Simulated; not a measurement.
# Geometry relaxation of Mo₂N (part 2 of 2)

The same run, continued: Mo₂N (slab, 12 atoms in the cell); DFT PBE, scalar-relativistic, plane waves, PAW, no spin polarisation; cutoff 420 eV, 7×7×1 k-mesh, Gaussian smearing of 0.1 eV. The structure derives from an entry of the Crystallography Open Database. The input holds or restrains some coordinates. Forces given for the steps count only the free coordinates. It belongs to a series of runs on one base structure; here: clean slab, lower half held.

Geometry of the input (Å; fractional positions):
```
4.2534  0.0000  0.0000
0.0000  4.2534  0.0000
0.0000  0.0000  23.1936
Mo 0.5000  0.5000  0.3665
N  0.5000  0.0000  0.3702
Mo 0.0000  0.0000  0.3739
Mo 0.0000  0.5000  0.4530
N  0.5000  0.5000  0.4567
Mo 0.5000  0.0000  0.4604
Mo 0.0000  0.0000  0.5396
N  0.0000  0.5000  0.5433
Mo 0.5000  0.5000  0.5470
Mo 0.5000  0.0000  0.6261
N  0.0000  0.0000  0.6298
Mo 0.0000  0.5000  0.6335
```

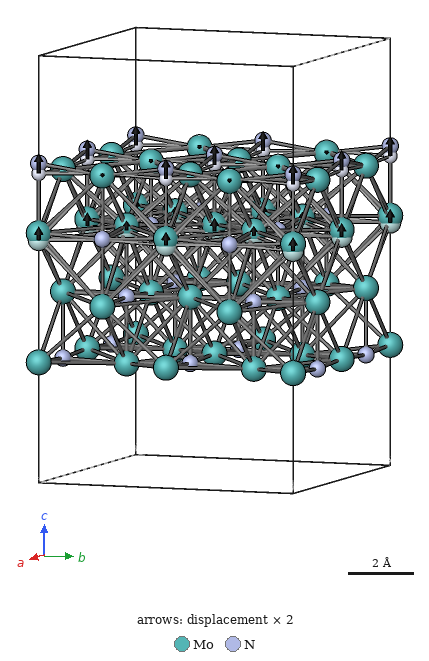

*Start (faint) and end (solid) with the displacements as black arrows, magnified 2 times (ball-and-stick view of the 2 × 2 repeat of the cell, with the vacuum cut short, seen slightly off an axis).*

The atom that moves furthest is N11 (0.32 Å). Largest moves by element: N 0.32 Å, Mo 0.22 Å. The cell doesn't change. Among the contacts that change: Mo7–Mo12 3.045 → 2.849 Å, N5–Mo9 2.093 → 2.249 Å, Mo4–Mo7 2.924 → 3.078 Å, Mo6–Mo7 2.809 → 2.956 Å. Among the angles that change: Mo10–N11–Mo10 175.4° → 158.8°, Mo12–N11–Mo12 175.4° → 164.1°, Mo7–N11–Mo12 92.3° → 82.0°. Over 4 geometry steps the energy falls by 0.711 eV per cell of the calculation. Largest force component: 2.8 eV/Å at the start, 0.013 eV/Å at the end. (Atoms are counted from 1 in the order of the input.)

```
WARN: The output density's exchange-correlation potential varies sharply where the density is thin. Do not read a vacuum level from v_tot or v_xc, or from such a field of the output density. On a cell that repeats whose density bears no net charge and no dipole along the vacuum's axis use v_es (v_loc + v_h of the components); under efield.dipole_correction with no amplitude use v_es + v_field, which holds any external_charges[].barrier, or the levels of the report's work_function block, which leave it out; under a non-zero efield.amplitude the vacuum is tilted and has no level; on a cell that repeats and bears such a dipole with no correction it is tilted too, and efield.dipole_correction with no amplitude gives each side of its ramp a level where efield: is served; in a cell that repeats whose density bears a net charge (total_charge, or a fill off its count) it is curved and has none; of a slab under crystal.periodic whose density bears no net charge use v_es, which has a level on each side, short of where the two are joined; of another it falls or rises all the way out and has none; of a slab beside external_charges read slab_vacuum_level instead, which it has where they leave it neutral. The grid or the basis barely resolves most such structure, and the values can differ between equally converged runs; as a rule a tighter scf.convergence.dr2_threshold does not remove it. Where the density itself ripples (under the LDA too) a higher basis.ecutwfc lessens it. The files hold the spikes' plane waves up to the density's cutoff. Files: v_tot_of_output_density and the like, and their columns of v_z.tsv (output.write_potential); v_xc_of_output_density and the like, and their columns of v_comp_z.tsv (output.write_potential_components). Measured: with its Gaussian average of σ = 0.25 Å subtracted twice, the exchange-correlation potential is over 0.1 eV at 8 of the grid points where the equally averaged density (valence and model cores) is under 1e-3 e/Å³, and 0.125 eV at the most among them, at an averaged density of 2.7e-8 e/Å³. The input density's (outcome.potential() and, of a run that writes arrays, v_tot and v_xc) is over 0.1 eV, so measured, at 9 points of its own thin density, 0.160 eV at the most. See output.write_potential in the manual, Limitations
SCF converged after 6 iterations
Free energy (F): -41183.041847 eV
Harris-Foulkes:  -41183.041847 eV  (|F-HF|=5.89e-10)
Internal energy: -41183.002489 eV  (E = F + TS)
E sigma→0 (E₀):  -41183.022168 eV
Entropy (-TS):   -0.039357 eV (-3.280 meV/atom)
Fermi energy:    4.591104 eV
Dipole field:    D = 0.013652 V/Å  (p = 0.031657 e·Å, saw-weighted, corrected)
Work function:   Φ+ = 3.8137 eV   Φ− = 4.1303 eV
Levels:          The Fermi level and band energies are counted from a zero that moves with the ramp; work functions are not
--- Per-component energies (eV) ---
  E_band       = -2430.679754
  E_kinetic    = 4033.631960
  E_local      = -151928.934237  (includes V_loc(G=0)·N_el)
  E_nonlocal   = 1324.282824
  E_hartree    = 73744.993927
  E_xc         = -1698.819648
  E_vxc        = -2125.137933  (∫ρ·V_xc dr)
  E_paw        = -26116.871199  (= ΣΔE_a)
  E_vpaw       = -1224.428126  (= ΣTr[D̂ρ^β])
  E_aug_tail   = 0.000742  (compensation charges beyond the density's cutoff)
  E_efield     = 0.000216  (sawtooth field / dipole correction)
  E_vefield    = -0.082435  (∫n·V_field dr)
  E_ewald      = 59458.712926
  E_smearing   = -0.039357  (= −TS)
  E_closure    = 0.000000  (closes the sum)
  Σ components = -41183.041847   (vs F -41183.041847, Δ=0.00e0)
--- Forces (eV/Å), atoms counted from 1 ---
  atom   1  Mo     0.00000000     0.00000000     3.35613782
  atom   2  N      0.00000000     0.00000000    -1.75091254
  atom   3  Mo     0.00000000     0.00000000     1.26351543
  atom   4  Mo     0.00000000     0.00000000    -2.08242358
  atom   5  N      0.00000000     0.00000000     0.31824047
  atom   6  Mo     0.00000000     0.00000000    -1.10059109
  atom   7  Mo     0.00000000     0.00000000    -0.00924278
  atom   8  N      0.00000000     0.00000000    -0.00592564
  atom   9  Mo     0.00000000     0.00000000    -0.00371324
  atom  10  Mo     0.00000000     0.00000000     0.00911734
  atom  11  N      0.00000000     0.00000000    -0.00712940
  atom  12  Mo     0.00000000     0.00000000     0.01299273
  max |Σ_I F_I| component: 6.55e-5 eV/Å
--- Band table (eV; the first three rows and the last of 16) ---
  k-point 0: bands = ["-57.0188", "-56.9825", "-56.9072", "-56.8766", "-56.8502", "-56.7921", "-56.7276", "-56.6401", "-31.5069", "-31.4999", "-31.4602", "-31.3755", "-31.3523", "-31.3322", "-31.1621", "-31.1209", "-31.0723", "-31.0360", "-31.0348", "-30.9874", "-30.9685", "-30.9324", "-30.9121", "-30.8273", "-30.7451", "-30.7159", "-30.6264", "-30.6224", "-30.5372", "-30.4818", "-30.4552", "-30.4320", "-12.6439", "-12.2287", "-11.4917", "-11.3928", "-2.1836", "-1.3430", "-1.1230", "-0.8182", "-0.7748", "-0.7490", "-0.3465", "-0.2128", "-0.0878", "0.0947", "0.2344", "0.2570", "0.5030", "0.5360", "0.6518", "0.6805", "0.7076", "1.0071", "1.2054", "1.3739", "2.2376", "2.5270", "2.7161", "2.9916", "3.1428", "3.1874", "4.1146", "4.1328", "4.2320", "4.4519", "4.6157", "4.9883", "5.0609", "5.0628", "5.4219", "5.9446", "6.1130", "6.1490", "6.1776", "6.4592", "6.5664", "6.5684", "6.7541", "7.0569"]
  k-point 1: bands = ["-57.0120", "-56.9787", "-56.9070", "-56.8763", "-56.8534", "-56.7975", "-56.7287", "-56.6415", "-31.5083", "-31.4820", "-31.4480", "-31.3950", "-31.3353", "-31.3192", "-31.1977", "-31.1156", "-31.0808", "-31.0633", "-31.0234", "-30.9992", "-30.9645", "-30.9591", "-30.8615", "-30.8548", "-30.7461", "-30.6672", "-30.6311", "-30.6146", "-30.5507", "-30.4920", "-30.4652", "-30.4476", "-12.5248", "-12.1097", "-11.3788", "-11.2788", "-2.3047", "-1.5159", "-1.4139", "-1.3121", "-1.1285", "-0.5501", "-0.3500", "-0.2968", "-0.1810", "0.0233", "0.0371", "0.1124", "0.4117", "0.4348", "0.6339", "0.7856", "0.7999", "1.0629", "1.2123", "1.5153", "2.2798", "2.5700", "2.6616", "3.0329", "3.2820", "3.4087", "3.8074", "4.0226", "4.3389", "4.4696", "4.7130", "5.0548", "5.1288", "5.4140", "5.4734", "5.8841", "6.0644", "6.0783", "6.1258", "6.1523", "6.4473", "6.5999", "6.9454", "6.9987"]
  k-point 2: bands = ["-56.9945", "-56.9695", "-56.9065", "-56.8759", "-56.8619", "-56.8112", "-56.7309", "-56.6446", "-31.5213", "-31.4357", "-31.4198", "-31.3988", "-31.3257", "-31.2870", "-31.2564", "-31.1133", "-31.1091", "-31.0921", "-31.0325", "-31.0058", "-30.9923", "-30.9588", "-30.8942", "-30.7867", "-30.7405", "-30.6380", "-30.6035", "-30.5910", "-30.5865", "-30.5179", "-30.4960", "-30.4764", "-12.2375", "-11.8212", "-11.1083", "-11.0031", "-2.5609", "-2.4687", "-2.0593", "-1.5993", "-1.5885", "-1.1180", "-1.0269", "-0.4771", "-0.4593", "-0.3999", "-0.1319", "-0.1188", "0.4088", "0.7029", "0.9412", "1.1196", "1.1580", "1.4990", "1.6705", "1.9079", "2.4831", "2.5495", "2.5883", "3.2308", "3.3794", "3.4707", "3.8185", "4.0971", "4.3722", "4.6301", "4.7921", "4.9315", "4.9815", "5.3091", "5.4849", "5.5434", "5.8913", "5.9221", "6.0852", "6.1450", "6.4489", "6.5852", "6.6106", "6.7489"]
  k-point 15: bands = ["-56.9481", "-56.9372", "-56.9207", "-56.9060", "-56.8673", "-56.8022", "-56.7618", "-56.6500", "-31.8001", "-31.6672", "-31.5608", "-31.4723", "-31.3007", "-31.2884", "-31.2211", "-31.1444", "-31.1089", "-31.0155", "-30.9886", "-30.9711", "-30.9662", "-30.8909", "-30.7433", "-30.7333", "-30.6868", "-30.6189", "-30.6063", "-30.5729", "-30.5695", "-30.5333", "-30.4766", "-30.4186", "-11.3116", "-10.9383", "-10.1789", "-10.1649", "-3.7128", "-3.5730", "-3.3754", "-3.2196", "-2.7037", "-2.6530", "-2.4426", "-2.2986", "-2.0379", "-1.8382", "-1.1061", "-0.8574", "1.5202", "1.6741", "1.7974", "1.9092", "2.1028", "2.2976", "2.3181", "2.7063", "2.8636", "2.9480", "2.9960", "3.1912", "3.3975", "3.5991", "4.0787", "4.3775", "4.7016", "4.8653", "5.2151", "5.3114", "5.4875", "5.6554", "5.7262", "5.7861", "5.9004", "6.0235", "6.2050", "6.2606", "6.4128", "6.5715", "6.6889", "6.8334"]
--- Relaxed structure (5 steps of the walk, 5 accepted, 0 SCFs on fresh bases) ---
  F+E_penalty+E_count = -41183.04184658 eV   max|allowed force component| = 1.299e-2 eV/Å
  atoms:
    - { symbol: Mo, position: [0.5, 0.5, 0.3664805733] }
    - { symbol: N, position: [0.5, 0.0, 0.3701784689] }
    - { symbol: Mo, position: [0.0, 0.0, 0.37387636439999994] }
    - { symbol: Mo, position: [0.0, 0.5, 0.4530282607] }
    - { symbol: N, position: [0.5, 0.5, 0.4567261563000001] }
    - { symbol: Mo, position: [0.5, 0.0, 0.4604240518] }
    - { symbol: Mo, position: [0.0, 0.0, 0.5489622972632738] }
    - { symbol: N, position: [0.0, 0.5, 0.5444486431328097] }
    - { symbol: Mo, position: [0.5, 0.5, 0.5536776605974517] }
    - { symbol: Mo, position: [0.5, 0.0, 0.6262813986607075] }
    - { symbol: N, position: [0.0, 0.0, 0.6434755491829914] }
    - { symbol: Mo, position: [0.0, 0.5, 0.6306675998157767] }
```

Trajectory as extended XYZ (Å, eV, eV/Å), 5 frames, from step=1 to step=5:
```
12
Lattice="4.2534 0.0000 0.0000 0.0000 4.2534 0.0000 0.0000 0.0000 23.1936" Properties=species:S:1:pos:R:3:forces:R:3 step=1 energy=-41182.33095
Mo    2.1267    2.1267    8.5000    0.0000   0.0000   2.8323
N     2.1267    0.0000    8.5858    0.0000   0.0000  -1.5938
Mo    0.0000    0.0000    8.6715    0.0000   0.0000   0.9803
Mo    0.0000    2.1267   10.5074    0.0000   0.0000  -1.9422
N     2.1267    2.1267   10.5931    0.0000   0.0000  -0.5777
Mo    2.1267    0.0000   10.6789    0.0000   0.0000  -1.0336
Mo    0.0000    0.0000   12.5147    0.0000   0.0000   1.0336
N     0.0000    2.1267   12.6005    0.0000   0.0000   0.5777
Mo    2.1267    2.1267   12.6862    0.0000   0.0000   1.9422
Mo    2.1267    0.0000   14.5221    0.0000   0.0000  -0.9803
N     0.0000    0.0000   14.6078    0.0000   0.0000   1.5938
Mo    0.0000    2.1267   14.6936    0.0000   0.0000  -2.8323
12
Lattice="4.2534 0.0000 0.0000 0.0000 4.2534 0.0000 0.0000 0.0000 23.1936" Properties=species:S:1:pos:R:3:forces:R:3 step=2 energy=-41182.97215
Mo    2.1267    2.1267    8.5000    0.0000   0.0000   3.2129
N     2.1267    0.0000    8.5858    0.0000   0.0000  -1.7244
Mo    0.0000    0.0000    8.6715    0.0000   0.0000   1.1942
Mo    0.0000    2.1267   10.5074    0.0000   0.0000  -2.4826
N     2.1267    2.1267   10.5931    0.0000   0.0000   0.0273
Mo    2.1267    0.0000   10.6789    0.0000   0.0000  -1.1837
Mo    0.0000    0.0000   12.6836    0.0000   0.0000  -0.6521
N     0.0000    2.1267   12.5797    0.0000   0.0000  -0.1068
Mo    2.1267    2.1267   12.7736    0.0000   0.0000   0.1958
Mo    2.1267    0.0000   14.4436    0.0000   0.0000   0.2580
N     0.0000    0.0000   14.7832    0.0000   0.0000   0.7993
Mo    0.0000    2.1267   14.5494    0.0000   0.0000   0.4603
12
Lattice="4.2534 0.0000 0.0000 0.0000 4.2534 0.0000 0.0000 0.0000 23.1936" Properties=species:S:1:pos:R:3:forces:R:3 step=3 energy=-41183.02665
Mo    2.1267    2.1267    8.5000    0.0000   0.0000   3.3184
N     2.1267    0.0000    8.5858    0.0000   0.0000  -1.7528
Mo    0.0000    0.0000    8.6715    0.0000   0.0000   1.2652
Mo    0.0000    2.1267   10.5074    0.0000   0.0000  -2.1802
N     2.1267    2.1267   10.5931    0.0000   0.0000   0.2471
Mo    2.1267    0.0000   10.6789    0.0000   0.0000  -1.0745
Mo    0.0000    0.0000   12.7441    0.0000   0.0000  -0.3718
N     0.0000    2.1267   12.6125    0.0000   0.0000   0.0146
Mo    2.1267    2.1267   12.8161    0.0000   0.0000   0.2409
Mo    2.1267    0.0000   14.5444    0.0000   0.0000  -0.2702
N     0.0000    0.0000   14.8974    0.0000   0.0000   0.2315
Mo    0.0000    2.1267   14.6018    0.0000   0.0000   0.3309
12
Lattice="4.2534 0.0000 0.0000 0.0000 4.2534 0.0000 0.0000 0.0000 23.1936" Properties=species:S:1:pos:R:3:forces:R:3 step=4 energy=-41183.04149
Mo    2.1267    2.1267    8.5000    0.0000   0.0000   3.3481
N     2.1267    0.0000    8.5858    0.0000   0.0000  -1.7485
Mo    0.0000    0.0000    8.6715    0.0000   0.0000   1.2637
Mo    0.0000    2.1267   10.5074    0.0000   0.0000  -2.0771
N     2.1267    2.1267   10.5931    0.0000   0.0000   0.3000
Mo    2.1267    0.0000   10.6789    0.0000   0.0000  -1.0948
Mo    0.0000    0.0000   12.7336    0.0000   0.0000  -0.0396
N     0.0000    2.1267   12.6280    0.0000   0.0000   0.0049
Mo    2.1267    2.1267   12.8365    0.0000   0.0000   0.0702
Mo    2.1267    0.0000   14.5263    0.0000   0.0000  -0.0151
N     0.0000    0.0000   14.9194    0.0000   0.0000   0.0490
Mo    0.0000    2.1267   14.6292    0.0000   0.0000  -0.0610
12
Lattice="4.2534 0.0000 0.0000 0.0000 4.2534 0.0000 0.0000 0.0000 23.1936" Properties=species:S:1:pos:R:3:forces:R:3 step=5 energy=-41183.04185
Mo    2.1267    2.1267    8.5000    0.0000   0.0000   3.3561
N     2.1267    0.0000    8.5858    0.0000   0.0000  -1.7509
Mo    0.0000    0.0000    8.6715    0.0000   0.0000   1.2635
Mo    0.0000    2.1267   10.5074    0.0000   0.0000  -2.0824
N     2.1267    2.1267   10.5931    0.0000   0.0000   0.3182
Mo    2.1267    0.0000   10.6789    0.0000   0.0000  -1.1006
Mo    0.0000    0.0000   12.7324    0.0000   0.0000  -0.0092
N     0.0000    2.1267   12.6277    0.0000   0.0000  -0.0059
Mo    2.1267    2.1267   12.8418    0.0000   0.0000  -0.0037
Mo    2.1267    0.0000   14.5257    0.0000   0.0000   0.0091
N     0.0000    0.0000   14.9245    0.0000   0.0000  -0.0071
Mo    0.0000    2.1267   14.6274    0.0000   0.0000   0.0130
```

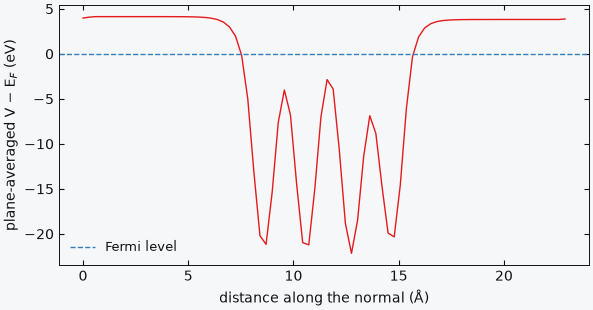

*Plane average of the electrostatic potential energy of an electron across the cell, from the Fermi level.*

The vacuum level lies 3.81 eV above the Fermi level on the upper side and 4.13 eV on the lower.

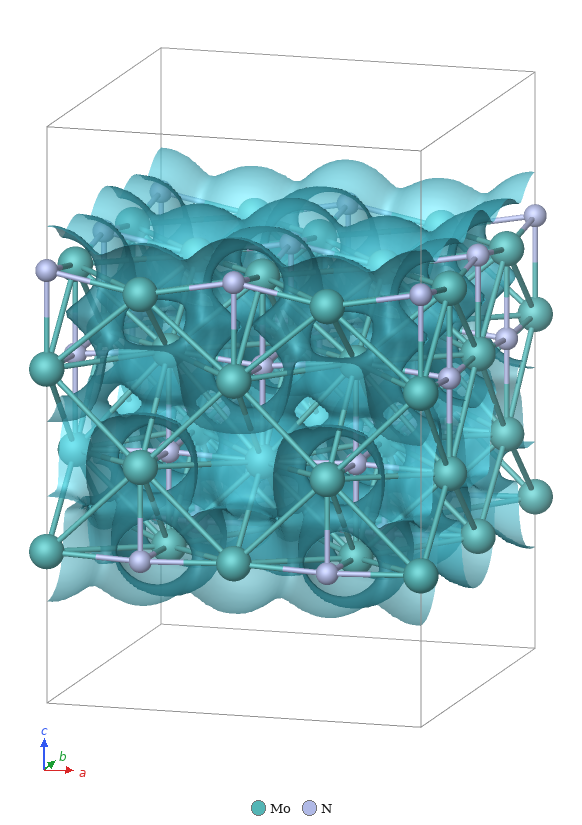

*Isosurface of the valence electron density at 0.3 e/Å³ (cyan), seen slightly off an axis. Sticks mark near contacts.*

At this value the density is joined into sheets; it holds about 90 % of the electrons treated as valence (semicore included). On the grid the lowest density along these lines, outside the cores, is 0.88 e/Å³ (Mo–N, 2.00 Å), 0.42 e/Å³ (Mo–Mo, 2.71 Å), 0.73 e/Å³ (Mo–N, 2.09 Å) and 0.61 e/Å³ (Mo–N, 2.14 Å). In a PAW calculation such maps are meaningful between the atoms, not at the nuclei.

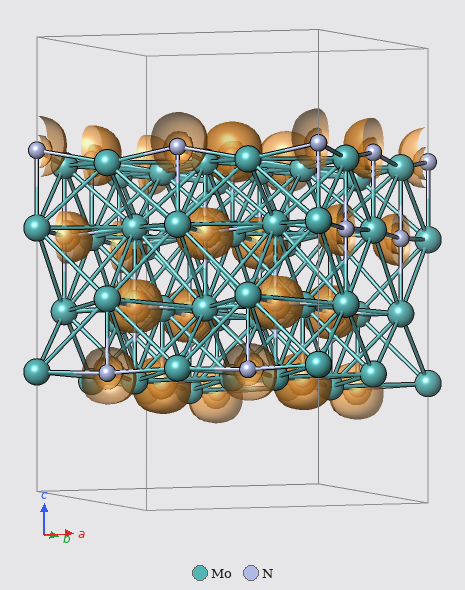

*Isosurface of the ELF at 0.7 (orange), seen at an oblique angle. Only the valence region is drawn (cores and ρ < 0.01 e/Å³ removed). Sticks mark near contacts.*

Profiles from the grid: Mo–N (2.00 Å): the ELF is about 0.25 at the midpoint; no shared pair; the contact is polar. Mo–Mo (2.71 Å): the ELF is about 0.40 at the midpoint (no shared electron pair).

Timing: a run of the PBE relaxation behind this (12 atoms in its input) needed 3.7 min (wall time) on 2 threads of Arm Neoverse V1, with a peak memory of 1 GiB. Command: `dft run input.yaml --threads 2 --pin off --max-ram 5120MiB --backend cpu --events-out ev --progress --plain --runs-dir out`. The host was shared, and the program was a development build.
